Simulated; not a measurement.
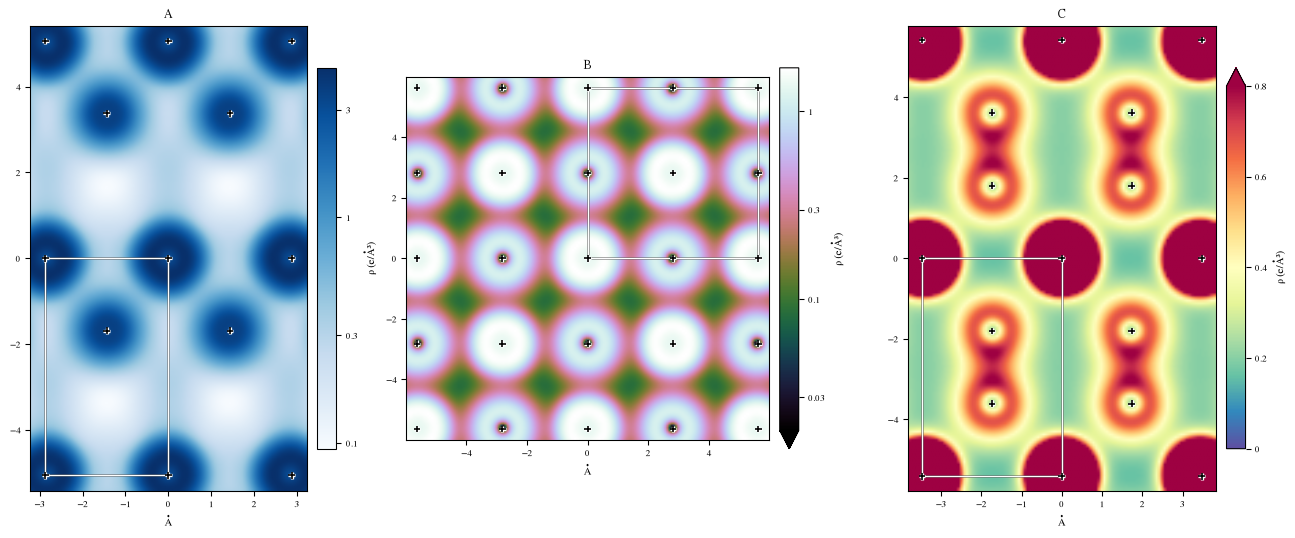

The valence electron density of 3 systems, each on a plane through atoms (crosses mark nuclei in the plane).

All numbers below come from DFT, PBEsol, PAW with the program's default frozen-core files, scalar-relativistic; relaxation of cell and atoms.

System 1: ZrB2, the (110) plane of the conventional cell. Space group P6/mmm; computed pressure about 7 GPa in this cell.

System 2: LaS, the (010) plane of the conventional cell. Space group Fm-3m; computed pressure about 10 GPa in this cell; computed without spin polarisation.

```
La S
1.0
     5.63295    0.00000    0.00000
     0.00000    5.63295    0.00000
     0.00000    0.00000    5.63295
La S
4 4
Cartesian
  0.0000 0.0000 0.0000
  2.8165 2.8165 0.0000
  2.8165 0.0000 2.8165
  0.0000 2.8165 2.8165
  2.8165 0.0000 0.0000
  0.0000 2.8165 0.0000
  0.0000 0.0000 2.8165
  2.8165 2.8165 2.8165
```

System 3: TaN, the (110) plane of the conventional cell. Space group P-6m2.

**Which map belongs to which system?**

Panel A is system 3, TaN: the plane holds Ta and N. Ta–N (2.22 Å): ρ at the midpoint is about 0.56 e/Å³. Panel B is system 2, LaS: the plane holds La and S. La–S (2.82 Å): ρ is about 0.3 e/Å³ halfway. Panel C is system 1, ZrB2: the plane holds Zr and B. B–B (1.81 Å): ρ at the midpoint is about 0.75 e/Å³.

Time and hardware: 3 timed runs behind this (PBEsol relaxation; inputs of 2 to 3 atoms) took 11 to 21 s of wall time each, on one thread of Intel Xeon 6975P-C (Granite Rapids) or Intel Xeon Platinum 8488C (Sapphire Rapids). Launch command: `dft run input.yaml --threads 1 --pin off --max-ram 3072MiB --backend cpu --events-out ev --progress --plain --runs-dir out`. The hosts were shared, and the program was a development build.
